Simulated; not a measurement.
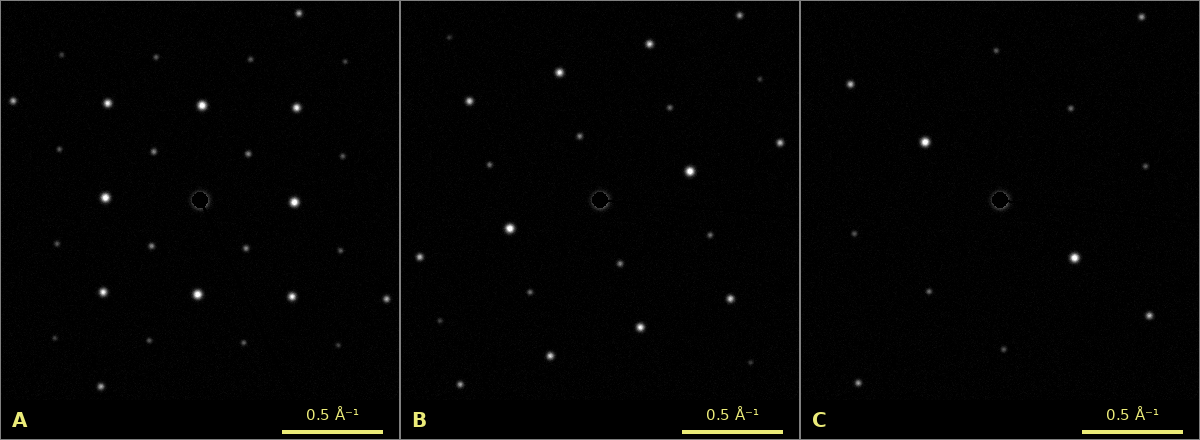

Computed electron diffraction patterns, 300 kV, single scattering only, B = 0.5 Å².

All three come from FeRh, space group Pm-3m (No. 221), a = 2.993 Å. Structure: the input geometry of an electronic-structure calculation (not necessarily at equilibrium).

| atom | site | symmetry | x | y | z |
| --- | --- | --- | --- | --- | --- |
| Rh | 1b | m-3m | 0.5000 | 0.5000 | 0.5000 |
| Fe | 1a | m-3m | 0.0000 | 0.0000 | 0.0000 |

Question: Assign the zone axes [001], [110], [211] to A, B and C.

Answer: A is [001]: square net of 1 0 0 at d = 2.99 Å and 0 1 0 at d = 2.99 Å, at 90.0°. B is [110]: rectangular net of 0 0 1 at d = 2.99 Å and 1 -1 0 at d = 2.12 Å, at 90.0°. C is [211]: rectangular net of 0 -1 1 at d = 2.12 Å and -1 1 1 at d = 1.73 Å, at 90.0°.

Cost: the run behind this (2 atoms in its input) took 2.8 s (wall time) on 2 threads (processor not recorded). The program was a development build.
